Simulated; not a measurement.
Single-point calculation, with input and output: C₈N (part 3 of 3)

Continued. System: C₈N (slab, 9 atoms in the cell). Method: DFT PBEsol, scalar-relativistic, plane waves, PAW, spin-polarised; cutoff 420 eV, 12×12×1 k-mesh, Gaussian smearing of 0.05 eV, collinear spins. The structure derives from an entry of the Crystallography Open Database. It belongs to a series of runs on one base structure; here: N lifted by +3.00 A from its best place.

Geometry of the input (Å; fractional positions):
```
2.4988  0.0000  0.0000
-1.2494  2.1640  0.0000
0.0000  0.0000  25.7639
C  0.3333  0.6667  0.3299
C  0.6667  0.3333  0.3502
C  0.6667  0.3333  0.4107
C  0.3333  0.6667  0.4310
C  0.3333  0.6667  0.5398
C  0.6667  0.3333  0.5404
C  0.6667  0.3333  0.6885
C  0.3333  0.6667  0.6885
N  0.5833  1.1667  0.8604
```

```
at 5 of the mixer's solves, the last at iteration 25, it left a direction of its history that read negative out of its fit and stepped the other way along it
WARN: The output density's exchange-correlation potential varies sharply where the density is thin. Do not read a vacuum level from v_tot or v_xc, or from such a field of the output density. On a cell that repeats whose density bears no net charge and no dipole along the vacuum's axis use v_es (v_loc + v_h of the components); under efield.dipole_correction with no amplitude use v_es + v_field, which holds any external_charges[].barrier, or the levels of the report's work_function block, which leave it out; under a non-zero efield.amplitude the vacuum is tilted and has no level; on a cell that repeats and bears such a dipole with no correction it is tilted too, and efield.dipole_correction with no amplitude gives each side of its ramp a level where efield: is served; in a cell that repeats whose density bears a net charge (total_charge, or a fill off its count) it is curved and has none; of a slab under crystal.periodic whose density bears no net charge use v_es, which has a level on each side, short of where the two are joined; of another it falls or rises all the way out and has none; of a slab beside external_charges read slab_vacuum_level instead, which it has where they leave it neutral. The grid or the basis barely resolves most such structure, and the values can differ between equally converged runs; as a rule a tighter scf.convergence.dr2_threshold does not remove it. Where the density itself ripples (under the LDA too) a higher basis.ecutwfc lessens it. The files hold the spikes' plane waves up to the density's cutoff. Files: v_tot_of_output_density and the like, and their columns of v_z.tsv (output.write_potential); v_xc_of_output_density and the like, and their columns of v_comp_z.tsv (output.write_potential_components). Measured: with its Gaussian average of σ = 0.25 Å subtracted twice, the exchange-correlation potential is over 0.1 eV at 1049 of the grid points where the equally averaged density (valence and model cores) is under 1e-3 e/Å³, and 0.987 eV at the most among them, at an averaged density of 8.4e-7 e/Å³. The input density's (outcome.potential() and, of a run that writes arrays, v_tot and v_xc) is over 0.1 eV, so measured, at 548 points of its own thin density, 0.756 eV at the most. See output.write_potential in the manual, Limitations
SCF converged after 37 iterations
an eigenvalue changed by more than its tolerance at an iteration that met the thresholds in force, so the SCF went on 1 time: the last check found none over its tolerance
Magnetization: 1.2361 μB (19.1180 up, 17.8820 down)
Absolute magnetization: 2.6187 μB (∫|ρ↑−ρ↓|, with the PAW one-centre terms)
Spin contamination: 0.5477 ħ² per cell (⟨S²⟩ above its minimum at these occupations)
Per-site moments (μB) at R_I (Å): [(-0.27278396648962916, 0.632953651121265), (0.034833337736928136, 0.632953651121265), (-0.03722099004360821, 0.6329536514832316), (0.2558933242669933, 0.6329536514832316), (-0.016451026015543237, 0.5951427275179203), (0.04057374087566329, 0.5951427275179203), (0.0010666852746330762, 0.5951102397335227), (-0.00034104343269106876, 0.5951102397335227), (1.0884565313500567, 1.0307611694693553)]
Free energy (F): -2342.376967 eV
Harris-Foulkes:  -2342.376967 eV  (|F-HF|=2.30e-9)
Internal energy: -2342.375867 eV  (E = F + TS)
E sigma→0 (E₀):  -2342.376417 eV
Entropy (-TS):   -0.001100 eV (-0.122 meV/atom)
Fermi energy:    0.968409 eV
Dipole field:    D = -0.055486 V/Å  (p = -0.042720 e·Å, saw-weighted, corrected)
Work function:   Φ+ = 7.0056 eV   Φ− = 5.5761 eV
Levels:          The Fermi level and band energies are counted from a zero that moves with the ramp; work functions are not
--- Per-component energies (eV) ---
  E_band       = -264.655663
  E_kinetic    = 829.512495
  E_local      = -18325.041440  (includes V_loc(G=0)·N_el)
  E_nonlocal   = 263.812926
  E_hartree    = 8789.599584
  E_xc         = -433.068646
  E_vxc        = -539.737261  (∫ρ·V_xc dr)
  E_paw        = -882.111381  (= ΣΔE_a)
  E_vpaw       = -69.827871  (= ΣTr[D̂ρ^β])
  E_aug_tail   = 0.000128  (compensation charges beyond the density's cutoff)
  E_efield     = 0.001185  (sawtooth field / dipole correction)
  E_vefield    = -2.575849  (∫n·V_field dr)
  E_ewald      = 7414.722378
  E_core_change = 0.196903  (= ΣΔE_core)
  E_smearing   = -0.001100  (= −TS)
  E_closure    = 0.000000  (closes the sum)
  Σ components = -2342.376967   (vs F -2342.376967, Δ=0.00e0)
--- Forces (eV/Å), atoms counted from 1 ---
  atom   1  C     -0.00000000     0.00000041     3.99840971
  atom   2  C      0.00000000    -0.00000011    -5.60345434
  atom   3  C      0.00000000    -0.00000030     5.49707354
  atom   4  C     -0.00000000     0.00000069    -3.95902558
  atom   5  C     -0.00000000    -0.00000638     0.04810493
  atom   6  C      0.00000000     0.00000650     0.00866620
  atom   7  C      0.00000000    -0.00000578     0.01281309
  atom   8  C     -0.00000000     0.00000145     0.01294853
  atom   9  N      0.00000000     0.00000355    -0.01552760
  max |Σ_I F_I| component: 8.48e-6 eV/Å
--- Stress (GPa, compression-positive) ---
       -9.646304      -0.000000       0.000000
       -0.000000      -9.646252       0.000018
        0.000000       0.000018      -1.687814
  P = ⅓ Tr σ = -6.9935 GPa (-69.935 kbar)
--- Band table (eV; the first three rows and the last of 86) ---
  k-point 0 ↑: bands = ["-19.3448", "-18.1774", "-17.9580", "-16.1014", "-13.6821", "-9.0676", "-6.5296", "-5.9911", "-2.0284", "-2.0147", "-2.0147", "-1.8292", "-1.8292", "-1.7069", "-0.8563", "-0.8563", "0.8629", "0.8629", "2.6269", "2.9433", "2.9433", "5.6492", "6.6239", "7.3640", "7.7917", "7.7917", "7.8206", "8.8002", "9.0477"]
  k-point 1 ↑: bands = ["-19.1728", "-18.0169", "-17.7980", "-15.9383", "-13.5519", "-8.9114", "-6.3429", "-5.8045", "-2.6578", "-2.4704", "-2.3420", "-2.1564", "-1.9196", "-1.7338", "-1.5578", "-1.2009", "0.1550", "0.5346", "2.5442", "2.6869", "2.8581", "5.8442", "6.8225", "7.5395", "7.8097", "8.0219", "8.2840", "9.0146", "9.0991"]
  k-point 2 ↑: bands = ["-18.6590", "-17.5372", "-17.3198", "-15.4505", "-13.1734", "-8.4598", "-5.7910", "-5.2515", "-4.2713", "-4.0794", "-3.6834", "-3.1097", "-2.9238", "-1.9949", "-1.7909", "-1.6107", "-0.9523", "-0.2275", "1.4952", "2.6313", "2.6394", "6.4154", "7.2905", "7.7251", "8.2005", "8.6134", "8.9942", "9.1946", "9.4338"]
  k-point 42 ↓: bands = ["-14.8928", "-13.9507", "-13.7803", "-11.8607", "-9.8287", "-9.3502", "-9.1902", "-9.1241", "-7.7435", "-7.5748", "-7.2636", "-7.1213", "-5.2318", "-5.0371", "-1.7985", "-1.3265", "-0.5200", "0.1413", "1.5730", "1.9590", "2.9149", "3.7860", "4.0552", "8.1249", "10.1797", "10.6776", "11.3157", "11.8397", "12.0118"]
--- Löwdin populations: 9 sites ---
  site symbol       q [e]    m [muB]
     0      C      3.9458    -0.6617
     1      C      4.0005     0.1040
     2      C      4.0008    -0.1042
     3      C      3.9773     0.6108
     4      C      3.9547    -0.0489
     5      C      3.9554     0.0960
     6      C      3.9485     0.0026
     7      C      3.9479    -0.0013
     8      N      5.0210     1.2353
  spilling = 0.006711 (of n_electrons = 37.000000)
```

## File populations.tsv
```
# site	symbol	l	j	q_up	q_dn
# orbitals = lowdin
# n_electrons = 37.000000
# spilling = 0.006711
0	C	0_2S	-	0.483894	0.581466
0	C	1_2P	-	1.158151	1.722298
1	C	0_2S	-	0.489688	0.469610
1	C	1_2P	-	1.562515	1.478641
2	C	0_2S	-	0.469386	0.490082
2	C	1_2P	-	1.478915	1.562382
3	C	0_2S	-	0.579154	0.488717
3	C	1_2P	-	1.714891	1.194534
4	C	0_2S	-	0.458432	0.461614
4	C	1_2P	-	1.494468	1.540177
5	C	0_2S	-	0.461524	0.456879
5	C	1_2P	-	1.564151	1.472832
6	C	0_2S	-	0.459642	0.459520
6	C	1_2P	-	1.515872	1.513433
7	C	0_2S	-	0.459584	0.459663
7	C	1_2P	-	1.513731	1.514903
8	N	0_2S	-	0.995222	0.980160
8	N	1_2P	-	2.132911	0.912661
```

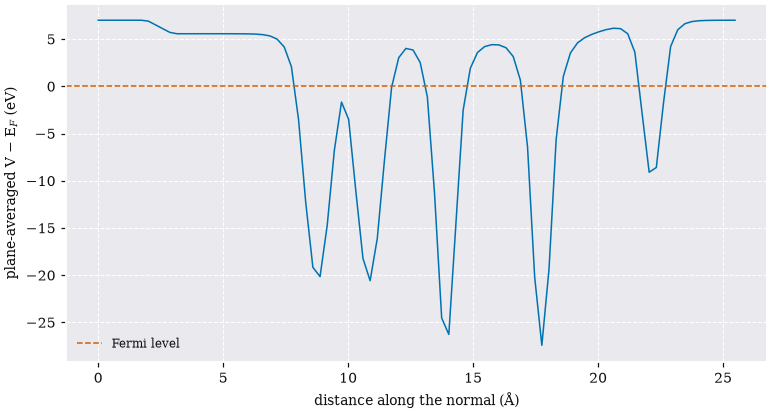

Figure 1. Plane average of the electrostatic potential energy of an electron across the cell, from the Fermi level. The vacuum level lies 7.01 eV above the Fermi level on the upper side and 5.58 eV on the lower.

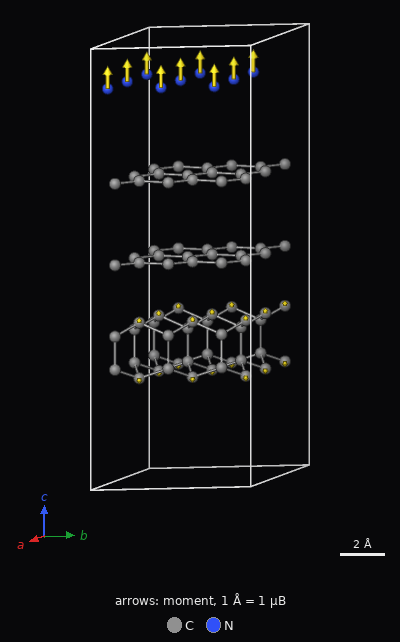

Figure 2. Magnetic moments of the sites as yellow arrows (ball-and-stick view of the 3 × 3 repeat of the cell, with the vacuum cut short, seen slightly off an axis); small moments hardly show. The run is collinear, so the axis drawn is arbitrary. Site moments: N9 (1.09 μB); C1 (−0.27 μB); C4 (0.26 μB). They are counted near the atoms and needn't add up to the moment of the cell. Atoms are counted from 1 in the order of the input.

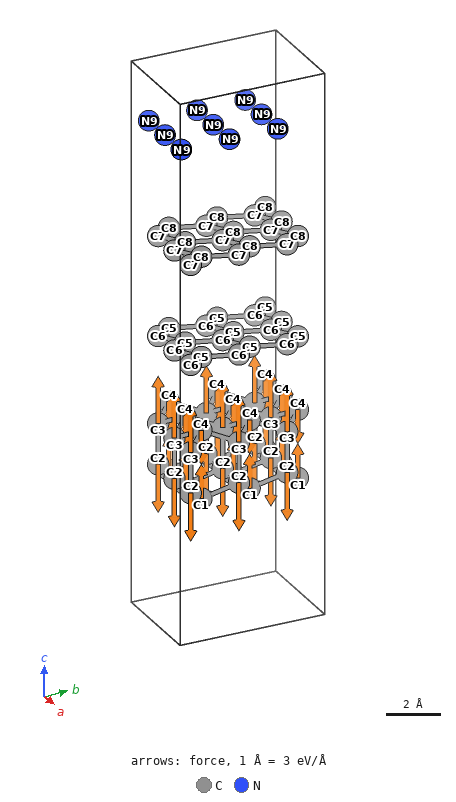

Figure 3. Forces on the atoms as orange arrows (ball-and-stick view of the 3 × 3 repeat of the cell, with the vacuum cut short, seen slightly off an axis; atoms are numbered from 1 in the order of the input); the smallest are left out. The largest act on C2 (5.60 eV/Å); C3 (5.50 eV/Å); C1 (4.00 eV/Å); C4 (3.96 eV/Å). The geometry is not a stationary point of this energy.

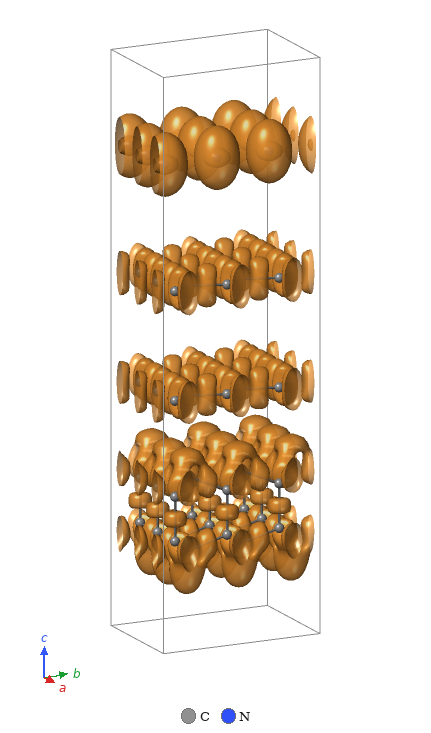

Figure 4. Isosurface of the ELF at 0.75 (orange), seen slightly off an axis. Core shells and regions of very low density are left out. Sticks mark near contacts. Along the contacts the grid gives the following. C–C (1.44 Å): the ELF peaks at about 0.95 between the atoms, which marks localised, shared-pair bonding. The plotted fields are those of the smooth pseudo-waves, so they aren't physical inside the PAW spheres.

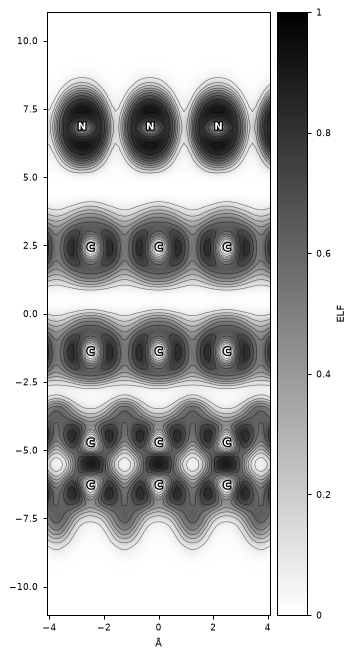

Figure 5. Electron localisation function on the (11̄0) plane of the calculation cell, a cut from vacuum to vacuum. Atoms in the plane: C and N.

## Key numbers

| quantity | value |
| --- | --- |
| outcome | converged |
| electrons treated | 37 |
| free energy | −2342.3770 eV |
| work function, top face | 7.01 eV |
| work function, bottom face | 5.58 eV |
| Fermi energy | 0.968 eV |
| gap on the k-point mesh | none (metallic) |
| net moment of the cell | 1.24 μB |
| integrated absolute moment | 2.62 μB |
| work function (upper face) | 7.01 eV |
| largest force (length of the vector) | 5.603 eV/Å |
| hardware | 2 threads of AMD EPYC (Zen 5), 32 GiB of memory available, shared host |
| wall time | 21 s (CPU time 41 s) |
| peak memory | 0.59 GiB |

Warnings of the run: the exchange-correlation potential is rough where the density is thin.
